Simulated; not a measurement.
# Calculations on Zn$_{2}$SeS and related structures

Part 1: Relaxation

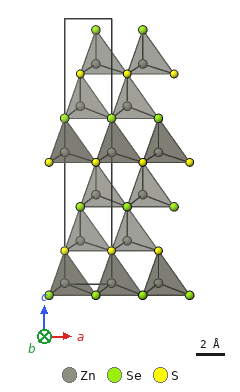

Starting structure of crystalline Zn₂SeS (set up in R3m). The picture is a polyhedral view of the conventional cell (3 times the calculation's cell), repeated 2 × 1 × 1 with one cell outlined, seen along the b axis. Lengths and directions refer to the drawn axes.

Level of theory: DFT PBE, scalar-relativistic, plane waves, PAW.

Input file:
```yaml
crystal:
  lattice:
    - [1.9537496344, 1.1279978773, 6.383653157]
    - [-1.9537496344, 1.1279978773, 6.383653157]
    - [0.0, -2.2559957547, 6.383653157]
  atoms:
    - { symbol: Zn, position: [0.00374386, 0.00374386, 0.00374386] }
    - { symbol: Zn, position: [0.49637739, 0.49637739, 0.49637739] }
    - { symbol: Se, position: [0.62452694, 0.62452694, 0.62452694] }
    - { symbol: S, position: [0.12535081, 0.12535081, 0.12535081] }
basis:
  ecutwfc: 420
kpoints:
  mp_grid: { grid: [12, 12, 12] }
hamiltonian:
  xc: pbe
scf:
  occupations: { method: gaussian, width: 0.02 }
output:
  forces: true
  stress: true
  eigenvalues: true
  write_density: true
  write_potential: true
  elf: true
  volumetric_format: npy
relax:
  adjacent_minimum: "off"
  f_tol: 0.005
  max_steps: 80
  cell: { stress_tol: 0.05 }
```

Run as
```bash
dft run input.yaml --threads 4 --pin off --max-ram 9216MiB --backend cpu --events-out ev --progress --plain --runs-dir out
```

### What does the optimiser find from here?

No atom moves by more than 0.005 Å relative to the cell. The volume changes by +3.4 %, with a 3.908 → 3.951 Å (+1.1 %), b 3.907 → 3.951 Å (+1.1 %), c 19.151 → 19.375 Å (+1.2 %). Near-neighbour distances that change, for instance: Zn1–Se3 2.421 → 2.449 Å, Zn2–Se3 2.454 → 2.482 Å, Zn2–S4 2.369 → 2.395 Å, Zn1–S4 2.329 → 2.355 Å. The space group stays R3m (No. 160). The energy falls by 5.0 meV per atom in 3 accepted moves (4 points after the start). The largest force component goes from 0.04 to 0.0004 eV/Å. Pressure: 2.27 GPa at the start and 0.00 GPa at the end. The SCF was repeated once at an unchanged geometry on a basis and grid sized afresh for the cell, which shifted the energy by 0.3 meV per atom at most. Cost: 75 s on 4 threads of Arm Neoverse V1 (shared host), peak memory 0.69 GiB.

After the run, drawn alike:

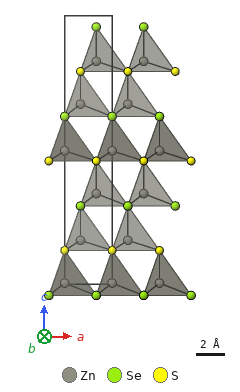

Part 2: Relaxation

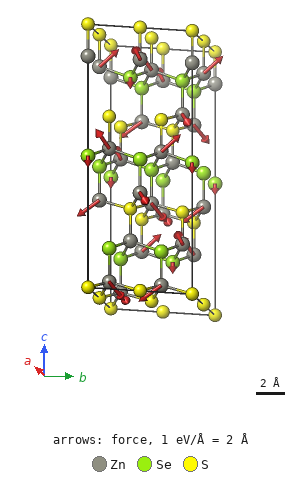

Starting geometry of a defect cell of composition Zn₇Se₄S₄ (cell charge −2) with the computed forces as red arrows. The picture is a ball-and-stick view of the conventional cell (3 times the calculation's cell) (origin shifted), seen from a free direction. Lengths and directions refer to the drawn axes.

Case: Zn vacancy, atoms relaxed.

The calculation used DFT PBE, scalar-relativistic, plane waves, PAW.

Input file:
```yaml
crystal:
  lattice:
    - [-7.9011978743, 0.0, 0.0]
    - [-3.9505989372, -6.8426380795, 0.0]
    - [-3.9505989372, -2.2808793599, 6.4582216709]
  atoms:
    - { symbol: Zn, position: [0.4961697941, 0.4961697941, 0.0114906177] }
    - { symbol: Zn, position: [0.9961697941, 0.4961697941, 0.0114906177] }
    - { symbol: Zn, position: [0.4961697941, 0.9961697941, 0.0114906177] }
    - { symbol: Zn, position: [0.9961697941, 0.9961697941, 0.0114906177] }
    - { symbol: Zn, position: [0.5036384616, 0.0036384616, 0.4890846153] }
    - { symbol: Zn, position: [0.0036384616, 0.5036384616, 0.4890846153] }
    - { symbol: Zn, position: [0.5036384616, 0.5036384616, 0.4890846153] }
    - { symbol: Se, position: [0.8755486756, 0.8755486756, 0.8733539732] }
    - { symbol: Se, position: [0.3755486756, 0.8755486756, 0.8733539732] }
    - { symbol: Se, position: [0.8755486756, 0.3755486756, 0.8733539732] }
    - { symbol: Se, position: [0.3755486756, 0.3755486756, 0.8733539732] }
    - { symbol: S, position: [0.3746440687, 0.3746440687, 0.3760677939] }
    - { symbol: S, position: [0.8746440687, 0.3746440687, 0.3760677939] }
    - { symbol: S, position: [0.3746440687, 0.8746440687, 0.3760677939] }
    - { symbol: S, position: [0.8746440687, 0.8746440687, 0.3760677939] }
total_charge: -2
basis:
  ecutwfc: 420
kpoints:
  mp_grid: { grid: [3, 3, 4] }
hamiltonian:
  xc: pbe
scf:
  occupations: { method: gaussian, width: 0.05 }
output:
  forces: true
  stress: true
  eigenvalues: true
  write_density: true
  write_potential: true
  elf: true
  volumetric_format: npy
relax:
  adjacent_minimum: "off"
  f_tol: 0.02
  max_steps: 50
```

Launched with:
```bash
dft run input.yaml --threads 4 --pin off --max-ram 9216MiB --backend cpu --events-out ev --progress --plain --runs-dir out
```

**What follows when this structure is relaxed?**

It isn't relaxed: the largest force vector, on Zn atoms, is 1.02 eV/Å. The atoms end up moving mostly along the starting forces (cosine between the two patterns 0.93). After 4 geometry steps the energy has fallen by 0.455 eV per cell of the calculation. Largest force component: 0.84 eV/Å at the start, 0.013 eV/Å at the end. Se8 moves most: 0.17 Å along −c. Largest moves by element: Se 0.17 Å, Zn 0.15 Å, S 0.03 Å. The lattice vectors keep their values. Among the contacts that change: Zn5–S12 2.395 → 2.484 Å, Zn2–Se10 2.449 → 2.526 Å, Zn5–Se9 2.482 → 2.559 Å, Zn5–S14 2.395 → 2.331 Å. Among the angles between lasting bonds that change: Se8–Zn4–S15 111.4° → 121.8°, Zn2–Se8–Zn3 107.5° → 99.9°, S13–Zn7–S14 111.1° → 117.8°.

Limits of the set-up: the periodic images lie only 7.9 Å apart, so the values are limited by the cell's size; the cell is charged, on a uniform background, and energies carry no finite-size correction.

Part 3: Path

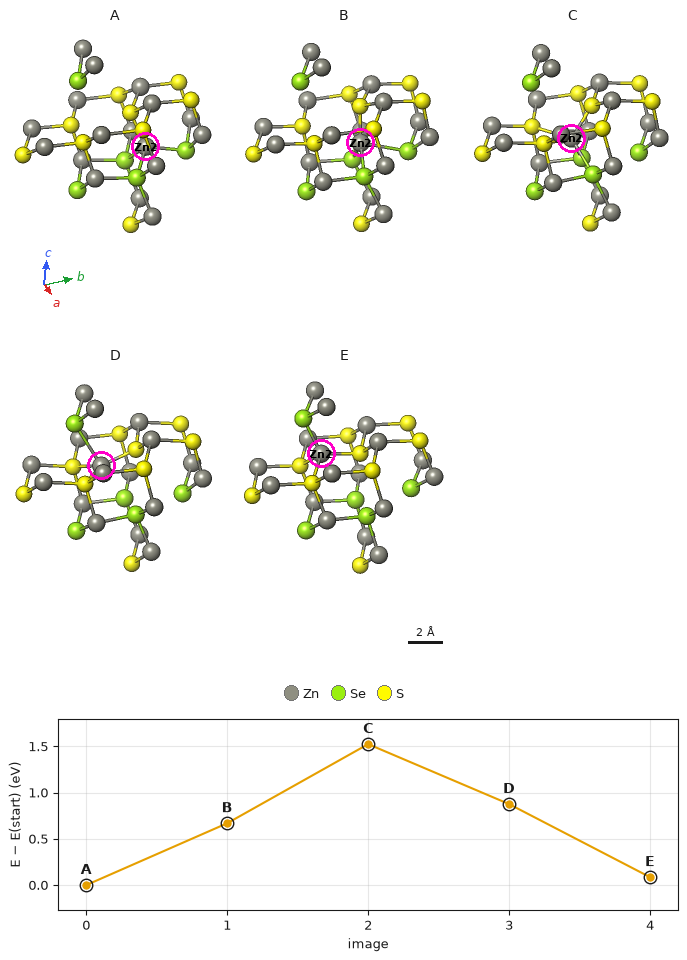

A nudged-elastic-band calculation for a defect cell of composition Zn7Se4S4 (cell charge −2) with a Zn vacancy (15 atoms in the cell). Images are numbered from 0 (start) to 4 (end). Frames A to E are images 0, 1, 2, 3, 4. Style: ball-and-stick. Shown: the atoms within 5.5 Å of the middle of the path, slightly off an axis. The moving atom is ringed, with any periodic copies. Bonds to atoms that aren't drawn are left out.

Theory: DFT PBE, scalar-relativistic, plane waves, PAW. Set-up: plane-wave cutoff 420 eV; k-point mesh 3 × 3 × 4; Gaussian smearing 0.05 eV; 3 movable images; no climbing image; force threshold 0.05 eV/Å; iteration limit 60.

Question: What happens along the path, and what is the barrier?

Answer: The energy climbs by 1.52 eV to image 2 and then falls by 1.44 eV, so the end point sits at +0.09 eV. It is a vacancy jump: a nearby atom moves into the empty site and leaves its own site empty. A Zn atom travels furthest, 3.87 Å from end to end, along [0 −1 1], on a path that bends up to 0.58 Å away from the straight line. At the highest image its nearest neighbour (S) is 2.29 Å away, against 2.31 Å at the start, and the surrounding atoms stand up to 0.48 Å off the mean of their end positions. The band converged in 10 iterations. The largest component of the band force went from 84 to 0.034 eV/Å. No image climbed, so unless symmetry puts the highest image on the saddle point, the true maximum along this path can be higher.

Limits of the set-up: the periodic images lie only 7.9 Å apart, so the values are limited by the cell's size; the cell is charged, on a uniform background, and energies carry no finite-size correction.

Cost: 19 min on 4 threads of Arm Neoverse V1, with other jobs on the host, peak memory 2.7 GiB.
